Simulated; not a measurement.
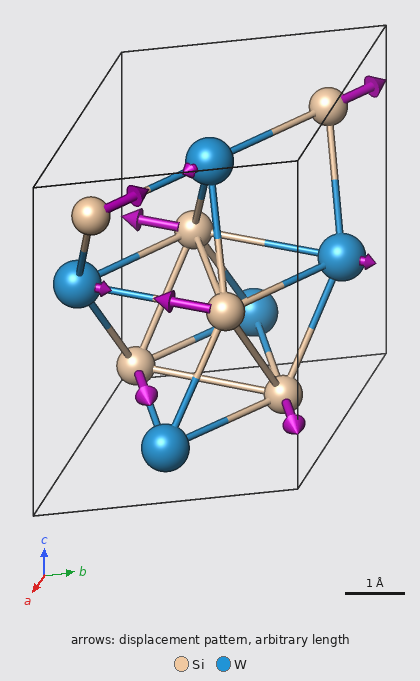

One vibrational mode of crystalline Si$_{2}$W at the zone centre. Displacements are drawn as purple arrows; their common scale and sign are arbitrary. The picture is a ball-and-stick view of the cell of the calculation, seen from a free direction.

Theory: DFT PBE, scalar-relativistic, plane waves, PAW.

Input file:
```yaml
crystal:
  lattice:
    - [4.6141329408, 2.9e-09, 0.0]
    - [-2.3070664729, 3.9959563417, 0.0]
    - [0.0, 0.0, 6.6460051788]
  atoms:
    - { symbol: Si, position: [0.8363448349, 0.6726896697, 0.5] }
    - { symbol: Si, position: [0.1636551651, 0.8363448349, 0.8333333333] }
    - { symbol: Si, position: [0.6726896697, 0.8363448349, 0.1666666667] }
    - { symbol: Si, position: [0.1636551651, 0.3273103303, 0.5] }
    - { symbol: Si, position: [0.8363448349, 0.1636551651, 0.8333333333] }
    - { symbol: Si, position: [0.3273103303, 0.1636551651, 0.1666666667] }
    - { symbol: W, position: [0.0, 0.5, 0.1666666667] }
    - { symbol: W, position: [0.5, 0.5, 0.8333333333] }
    - { symbol: W, position: [0.5, 0.0, 0.5] }
basis:
  ecutwfc: 420
kpoints:
  mp_grid: { grid: [12, 12, 6] }
hamiltonian:
  xc: pbe
scf:
  occupations: { method: gaussian, width: 0.1 }
output:
  eigenvalues: true
phonons:
  method: dfpt
  eigenvectors: true
```

Run as
```bash
dft run input.yaml --threads 1 --pin off --max-ram 2560MiB --backend cpu --events-out ev --progress --plain --runs-dir out
```

Frequencies are those without the non-analytic (LO–TO) term.

Q: Give the symmetry, activity and frequency of this mode.

A: This is the B₂ mode at 261 cm⁻¹, optical level 7 of 16, counted from below, silent by symmetry (neither infrared- nor Raman-active). Atoms of one kind move against one another, with no net shift of any sublattice; the kinetic energy is shared as Si 79 %, W 21 %.

Cost: the PBE phonon run behind this took 17 min of wall time on one thread of AMD EPYC 9R45 (Zen 5), with a peak memory of 2.4 GiB. The host was shared, so the time is rough. The program was a development build.
